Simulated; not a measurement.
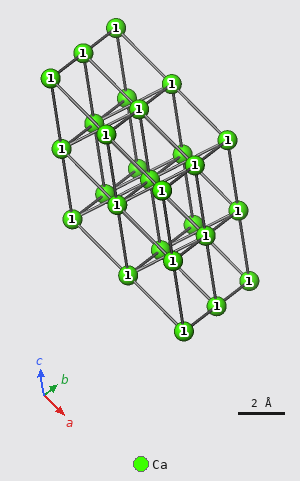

Energy scan for a crystal of Ca (Im-3m), in which the ratio of the cell's length along z to its lengths across, counted as 1 for the reference, is changed at fixed volume (a tetragonal or Bain path), with the atoms kept at their fractional coordinates. x, y and z are the Cartesian axes of the input. The picture shows the reference cell. The picture is a ball-and-stick view of the cell of the calculation, repeated 2 × 2 × 2 with one cell outlined, seen slightly off an axis.

These are results of an electronic-structure code, DFT r2SCAN, scalar-relativistic, plane waves, PAW, not measurements. Settings: plane-wave cutoff 500 eV; k-point mesh 16 × 16 × 16; occupations gaussian; smearing width 0.15 eV; no spin polarisation. Energies (free energies at the smearing named) are counted from the cell as listed in its source, which wasn't relaxed.

```xyz
1
Lattice="-2.2400 2.2400 2.2400 2.2400 -2.2400 2.2400 2.2400 2.2400 -2.2400" Properties=species:S:1:pos:R:3 pbc="T T T"
Ca    0.0000    0.0000    0.0000
```

Give the energy at each point (the relative ratio: 0.650, 0.707, 0.780, 0.850, 0.920, 0.960, 1.000, 1.050, 1.100, 1.200, 1.300, 1.414, 1.500).

Answer.
| axial ratio over its reference value | energy change (meV/atom) |
| --- | --- |
| 0.650 | 289 |
| 0.707 | 149 |
| 0.780 | 53 |
| 0.850 | 14 |
| 0.920 | 2 |
| 0.960 | 0 |
| 1.000 | 0 |
| 1.050 | 0 |
| 1.100 | −1 |
| 1.200 | −6 |
| 1.300 | −10 |
| 1.414 | −14 |
| 1.500 | −11 |

Of the computed points the lowest is at the relative ratio 1.414, −14 meV/atom. The unrelaxed reference is under a pressure of −0.6 GPa. The distortion takes the space group from Im-3m to I4/mmm. At the relative ratio 1.50 the cell of the drawing goes a 3.880 → 4.034 Å, b 3.880 → 4.034 Å, c 3.880 → 4.034 Å, α 109.5° → 122.0°, β 109.5° → 122.0°, γ 109.5° → 86.6°.

As a plot:

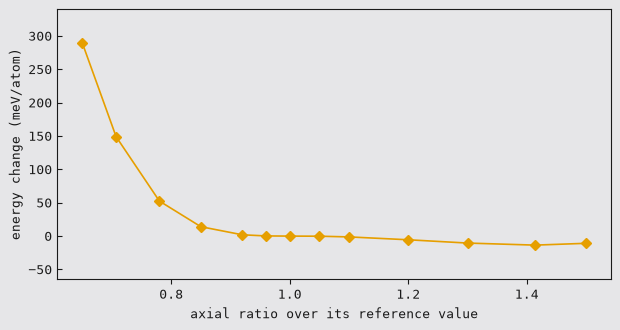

Time and hardware: 13 of the runs behind this (r2SCAN single point) needed 8.1 to 27 s of wall time each (median 19 s), on one thread of Arm Neoverse V1. Launch command: `dft run input.yaml --threads 1 --pin off --max-ram 2560MiB --backend cpu --events-out ev --progress --plain --runs-dir out`. The hosts were shared, and the program was a development build.
